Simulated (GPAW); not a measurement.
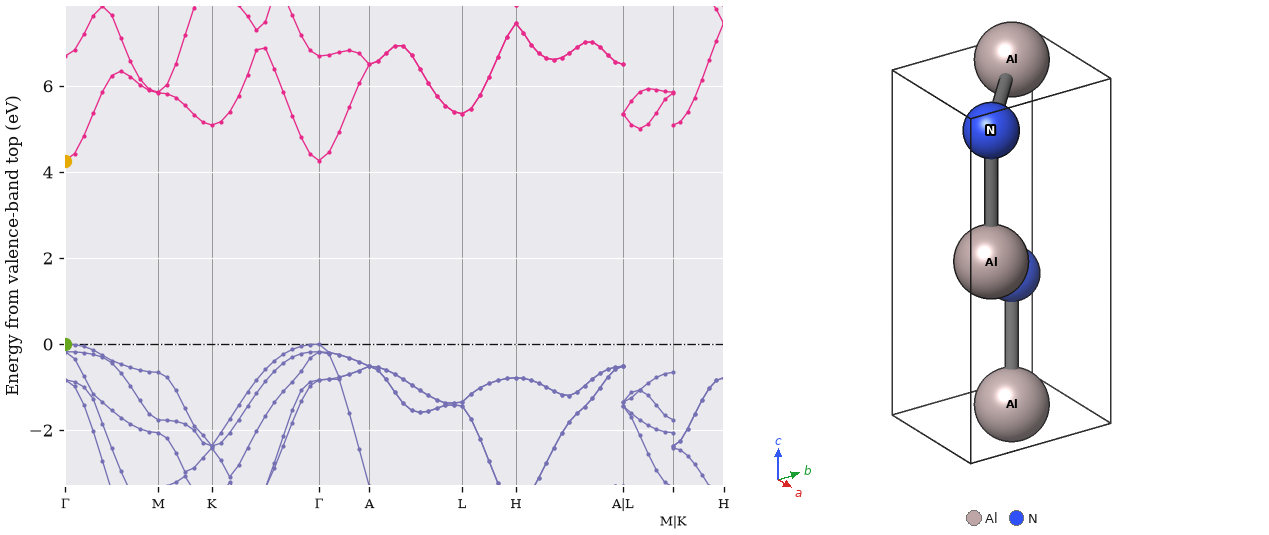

Describe the figure.

Band structure of wurtzite AlN, space group P6_3mc, 4 atoms in the cell (a = 3.113 Å, c = 4.981 Å (hexagonal axes)), beside the structure. GPAW; PW91, PAW data sets generated in the run's folder for this functional, no spin polarisation, no spin-orbit coupling, 7×7×4 k mesh, 800 eV cutoff. Energies are counted from the top of the valence band.

The bands leave a gap. The gap along this path is 4.27 eV and direct: both edges lie at Γ. The top valence level at Γ is a single band, not degenerate (spin aside). The next level lies only 0.18 eV lower. The top valence band spans 2.4 eV and the lowest conduction band 3.2 eV. The direct gaps are 7.46 eV at K, 4.27 eV at Γ and 6.50 eV at M.

LDA, GGA and most meta-GGA functionals understate gaps. The cell is at 4 GPa in this functional.

The PW91 band structure behind this (4 atoms in its input) needed 29 s of wall time on one thread of AMD EPYC 9R45 (Zen 5). The host was shared with other jobs, which can slow a run.
